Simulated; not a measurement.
## Single-point calculation of InRh

System: InRh (Pm-3m, 2 atoms in the cell).
Method: DFT, PBEsol, all-electron LAPW, scalar-relativistic; levels and slopes on a fine mesh, independent-particle optical spectra, no spin polarisation.

The structure derives from an entry of the Crystallography Open Database.

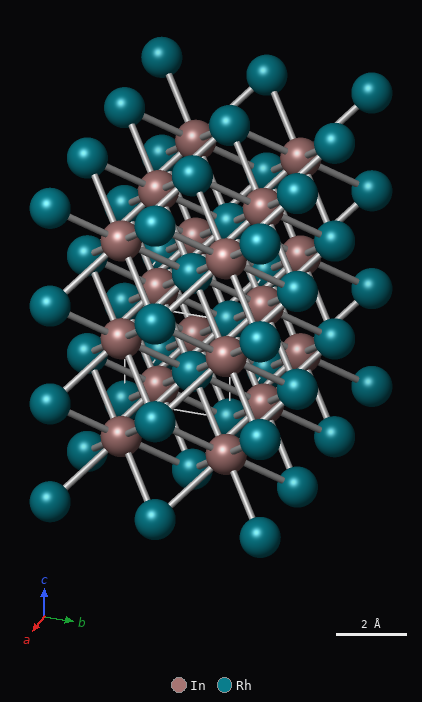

**Figure 1.** The structure (ball-and-stick view of the cell of the calculation, repeated 3 × 2 × 3, seen at an oblique angle). Near neighbours in the crystal (not all of them lie inside the picture): In has 8 Rh at 2.76 Å; Rh has 8 In at 2.76 Å.

**The input**
```yaml
crystal:
  lattice:
    - [3.18965465878, 0.0, 0.0]
    - [0.0, 3.18965465878, 0.0]
    - [0.0, 0.0, 3.18965465878]
  atoms:
    - { symbol: In, position: [0.5, 0.5, 0.5] }
    - { symbol: Rh, position: [0.0, 0.0, 0.0] }
kpoints:
  mp_grid: { grid: [12, 12, 12] }
scf:
  occupations: { method: fermi_dirac, width: 0.1 }
hamiltonian:
  xc: pbesol
  pseudopotentials: { kind: all_electron, lapw: { basis_error: 0.001 } }
output:
  forces: true
  stress: true
  eigenvalues: true
  eigenstates:
    nscf_kmesh: { grid: [16, 16, 16] }
    de_dk: true
    e_range: [-14, 14]
  optics:
    e_range: [0, 30]
    de: 0.2
    sigma: 0.15
    bands: { spectra_wanted_up_to: 30 }
    nscf_kmesh: { grid: [16, 16, 16] }
    drude_damping: 0.1
checkpoint:
  write: ck
  write_wavefunctions: false
```

Run as:
```bash
dft run input.yaml --threads 1 --pin off --max-ram 3072MiB --backend cpu --events-out ev --progress --plain --runs-dir out
```

**The program's output**
```
LAPW: plane waves up to 8.322 Å⁻¹, error target 1.0e-3 eV per atom; small_component_spin mean_spin; Rh in spheres of 1.374 Å, 27 of its electrons in bands, Dirac shells []; In in spheres of 1.388 Å, 21 of its electrons in bands, Dirac shells [] (how accurate: hamiltonian.pseudopotentials.lapw.basis_error, Limitations)
Engine: dft, x86_64-unknown-linux-gnu
Pseudopotentials: kind: all_electron
Pseudopotential: In, LAPW, valence charge 21, lapw/all_electron/scalar/gaussian/In, Koelling and Harmon's equation, gaussian nucleus
Pseudopotential: Rh, LAPW, valence charge 27, lapw/all_electron/scalar/gaussian/Rh, Koelling and Harmon's equation, gaussian nucleus
Functional definition: PBEsol
  exchange = pbesol_x
  correlation = pbesol_c
Crystal: 2 atoms, lattice volume = 32.451 Å³
Basis set: ecut = 263.8757379185858 eV, 305 PW (Γ), exchange–correlation at level 2
Bands: 29, of which v1, the nominal top of the filled ones, is band 24 counted from 1 (23 counted from 0)
Symmetry: 48 space group operations
Space group: Pm-3m (ITA 221), of the structure as read, at distance tolerance 3.2e-5 Å
k-points: 84 of 1728
Non-local potential: In, projectors of the file, none
Non-local potential: Rh, projectors of the file, none
Initial density: superposition of atomic densities (chi_scale 0.1, normalization cell, long waves kept (reshape's long-wave potential 0.00 eV rms))
Initial wavefunctions: plane waves of lowest kinetic energy (no species holds an atomic orbital)
Functional: x = pbesol(κ = 0.804, μ = 0.12345679012345678), c = pbesol(β = 0.046)
iter 1 solved again at ethr=2.42e-4 eV; its pass at ethr=1.00e-1 eV (dr2=1.16e-1 eV) is discarded
SCF iter   1: F=—  HF=-290097.895210 eV  |F-HF|=—  |Δ(HF+E_count)|=         —  Δρ=2.21e-2  dr2=1.16e-1  ethr=2.42e-4  ⟨swp⟩=3.0  Hψ=16537  notcnv=0
preconditioner: auto → Kerker (q_TF=auto, 2.912 Å⁻¹)  [metal: Δε(μ)=0.031 eV  Ē_g=14.401 eV  σ=0.100 eV  W_gap=0.08  n_scr=18 (ndim 8)  ℏωp=30.6 eV  f_vac=0.000  D(μ)=1.03/eV (n_scr^D=6)]
SCF iter   2: F=—  HF=-290097.722331 eV  |F-HF|=—  |Δ(HF+E_count)|=   1.73e-1  Δρ=1.89e-2  dr2=2.29e-1  ethr=2.42e-4  ⟨swp⟩=2.0  Hψ=7348  notcnv=0
SCF iter   3: F=—  HF=-290097.632637 eV  |F-HF|=—  |Δ(HF+E_count)|=   8.97e-2  Δρ=1.06e-2  dr2=4.68e-2  ethr=2.42e-4  ⟨swp⟩=2.0  Hψ=6932  notcnv=0
SCF iter   4: F=—  HF=-290097.616743 eV  |F-HF|=—  |Δ(HF+E_count)|=   1.59e-2  Δρ=7.35e-3  dr2=3.25e-2  ethr=9.76e-5  ⟨swp⟩=2.0  Hψ=6754  notcnv=0
SCF iter   5: F=—  HF=-290097.608326 eV  |F-HF|=—  |Δ(HF+E_count)|=         —  Δρ=3.07e-3  dr2=5.57e-3  ethr=6.78e-5  ⟨swp⟩=2.0  Hψ=6762  notcnv=0
the basis was enlarged: its passes take 90.0 KiB over the memory plan, 1 of 1 planned eigensolver slots
iter 6 solved again at ethr=2.39e-7 eV; its pass at ethr=1.16e-5 eV (dr2=1.15e-4 eV) is discarded
SCF iter   6: F=—  HF=-290097.607824 eV  |F-HF|=—  |Δ(HF+E_count)|=   5.02e-4  Δρ=5.45e-4  dr2=1.14e-4  ethr=2.39e-7  ⟨swp⟩=2.0  Hψ=12013  notcnv=0
SCF iter   7: F=—  HF=-290097.607827 eV  |F-HF|=—  |Δ(HF+E_count)|=   3.03e-6  Δρ=2.64e-4  dr2=2.78e-5  ethr=2.38e-7  ⟨swp⟩=2.0  Hψ=7013  notcnv=0
SCF iter   8: F=—  HF=-290097.607820 eV  |F-HF|=—  |Δ(HF+E_count)|=   6.84e-6  Δρ=4.47e-5  dr2=7.09e-7  ethr=5.78e-8  ⟨swp⟩=2.0  Hψ=7013  notcnv=0
SCF iter   9: F=—  HF=-290097.607820 eV  |F-HF|=—  |Δ(HF+E_count)|=   2.15e-8  Δρ=1.52e-5  dr2=7.77e-8  ethr=1.48e-9  ⟨swp⟩=2.0  Hψ=7013  notcnv=0
SCF iter  10: F=—  HF=-290097.607820 eV  |F-HF|=—  |Δ(HF+E_count)|=   9.78e-9  Δρ=4.97e-6  dr2=9.53e-9  ethr=1.62e-10  ⟨swp⟩=2.0  Hψ=7013  notcnv=0
SCF iter  11: F=—  HF=-290097.607820 eV  |F-HF|=—  |Δ(HF+E_count)|=   4.19e-9  Δρ=1.64e-6  dr2=9.24e-10  ethr=1.99e-11  ⟨swp⟩=2.0  Hψ=7013  notcnv=0
SCF iter  12: F=—  HF=-290097.607820 eV  |F-HF|=—  |Δ(HF+E_count)|=  2.33e-10  Δρ=5.29e-7  dr2=9.15e-11  ethr=5.12e-12 (applied; sched 1.92e-12)  ⟨swp⟩=2.0  Hψ=7013  notcnv=0
SCF iter  13: F=—  HF=-290097.607820 eV  |F-HF|=—  |Δ(HF+E_count)|=    0.00e0  Δρ=1.90e-7  dr2=8.67e-12  ethr=5.12e-12 (applied; sched 1.00e-12)  ⟨swp⟩=2.0  Hψ=7013  notcnv=0
SCF iter  14: F=-290097.607820 eV  HF=-290097.607820 eV  |F-HF|=3.49e-10  |Δ(HF+E_count)|=  6.40e-10  Δρ=7.52e-8  dr2=1.11e-12  ethr=5.12e-12 (applied; sched 1.00e-12)  ⟨swp⟩=2.0  Hψ=7013  notcnv=0
SCF 1 converged in 14 iterations: F = -290097.607820 eV  dr2 = 1.11e-12
```

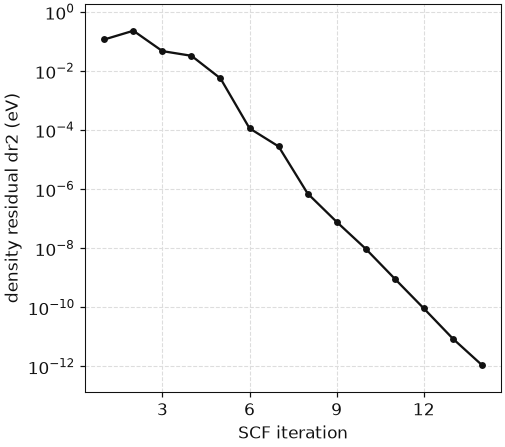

**Figure 2.** Convergence of the self-consistent field: density residual dr2 against the SCF iteration. The residual falls almost steadily, with no more than small rises.

```
NSCF: frozen V_eff on 165 k-points
the basis was enlarged: its passes take 7.9 MiB over the memory plan, 1 of 1 planned eigensolver slots
NSCF: frozen V_eff on 165 k-points
SCF converged after 14 iterations
Free energy (F): -290097.607820 eV
Harris-Foulkes:  -290097.607820 eV  (|F-HF|=3.49e-10)
Internal energy: -290097.573033 eV  (E = F + TS)
E sigma→0 (E₀):  -290097.590426 eV
Entropy (-TS):   -0.034787 eV (-17.393 meV/atom)
Fermi energy:    21.743096 eV
--- Per-component energies (eV) ---
  E_band       = -3210.042811
  E_kinetic    = 303439.387552
  E_xc         = -7998.534864
  E_electrostatic = -585538.425720  (all electrons and nuclei)
  E_smearing   = -0.034787  (= −TS)
  E_closure    = 0.000000  (closes the sum)
  E_atoms      = -290085.623554  (free atoms, spherical and without spin; not in F)
  Σ components = -290097.607820   (vs F -290097.607820, Δ=0.00e0)
  Basis errors (estimates in eV, not in F): energy 2.8e-4 per atom: plane waves 2.4e-4 (1.2e-4 summed), levels above the bands 4.1e-28, relativity 2.0e-8, radial functions 4.0e-5, core shells 1.7e-7; eigenvalues (radial functions only) 2.3e-6; not estimated: angular momenta, meshes, grids; target (lapw.basis_error) 1.0e-3; muffin-tin radii Rh 1.374 Å, In 1.388 Å
--- Forces (eV/Å), atoms counted from 1 ---
  atom   1  In    -0.00000000     0.00000000     0.00000000
  atom   2  Rh    -0.00000000     0.00000000    -0.00000000
  max |Σ_I F_I| component: 4.73e-30 eV/Å
--- Stress (GPa, compression-positive) ---
        0.002603       0.000000       0.000000
        0.000000       0.002603       0.000000
        0.000000       0.000000       0.002603
  P = ⅓ Tr σ = 0.0026 GPa (0.026 kbar)
--- Band table (eV; the first three rows and the last of 84) ---
  k-point 0: bands = ["-274.4935", "-274.4935", "-274.4745", "-274.4745", "-274.4745", "-93.5060", "-56.3621", "-52.0329", "-52.0329", "-52.0329", "-24.2974", "-24.2974", "-24.2974", "6.8218", "6.8218", "7.3392", "7.3392", "7.3392", "11.2270", "18.3385", "18.3385", "20.5328", "20.5328", "20.5328", "26.3336", "26.3336", "26.3336", "32.8130", "33.5587"]
  k-point 1: bands = ["-274.4935", "-274.4935", "-274.4745", "-274.4745", "-274.4745", "-93.5060", "-56.3618", "-52.0334", "-52.0329", "-52.0329", "-24.3021", "-24.2971", "-24.2971", "6.8274", "6.8516", "7.3308", "7.3308", "7.3422", "11.3466", "18.3373", "18.3554", "20.4014", "20.4014", "20.5247", "25.6384", "26.6117", "26.6117", "33.0559", "33.4325"]
  k-point 2: bands = ["-274.4935", "-274.4935", "-274.4745", "-274.4745", "-274.4745", "-93.5059", "-56.3612", "-52.0347", "-52.0328", "-52.0328", "-24.3150", "-24.2962", "-24.2962", "6.8427", "6.9329", "7.3079", "7.3079", "7.3503", "11.7044", "18.3340", "18.3568", "20.0821", "20.0821", "20.5026", "24.2345", "27.3712", "27.3712", "33.0686", "33.1000"]
  k-point 83: bands = ["-274.4935", "-274.4935", "-274.4745", "-274.4745", "-274.4745", "-93.5050", "-56.3506", "-52.0396", "-52.0396", "-52.0396", "-24.3536", "-24.3536", "-24.3536", "7.0112", "7.0112", "7.0112", "7.6153", "7.6153", "16.9269", "16.9269", "16.9269", "21.2992", "21.2992", "22.0479", "26.0529", "26.0529", "26.0529", "27.4809", "27.4809"]
--- Fermi surface from the table of eigenstates, both spin states counted (twice the sheets' area in a run without spin) ---
  How far the three rows differ hints at the mesh's error and does not bound it.
  reading                E - E_F (eV)   area (Å⁻²)  resistivity times mean free path along x, y, z (Ω·m²), under one mean free path over the surface
  by tetrahedra                0.0759       27.407  1.1155e-15  1.1155e-15  1.1155e-15
  by the states' slopes        0.0554       26.200  1.1669e-15  1.1669e-15  1.1669e-15
  on every second point        0.1159       25.556  1.1962e-15  1.1962e-15  1.1962e-15
```

**Results in brief**

| quantity | value |
| --- | --- |
| outcome | converged |
| space group (tolerance 0.01 Å) | Pm-3m (221) |
| electrons in bands (core shells apart) | 48 |
| free energy | −290097.6078 eV |
| Fermi energy | 21.743 eV |
| pressure | 0.00 GPa |
| largest force (length of the vector) | under 0.001 eV/Å |
| hardware | 1 thread of Intel Xeon (Sapphire Rapids), 64 GiB of memory available, shared host |
| wall time | 2.3 min |
| peak memory | 0.52 GiB |

**Remarks**

Warnings of the run: the optical spectrum is taken on partly filled bands.
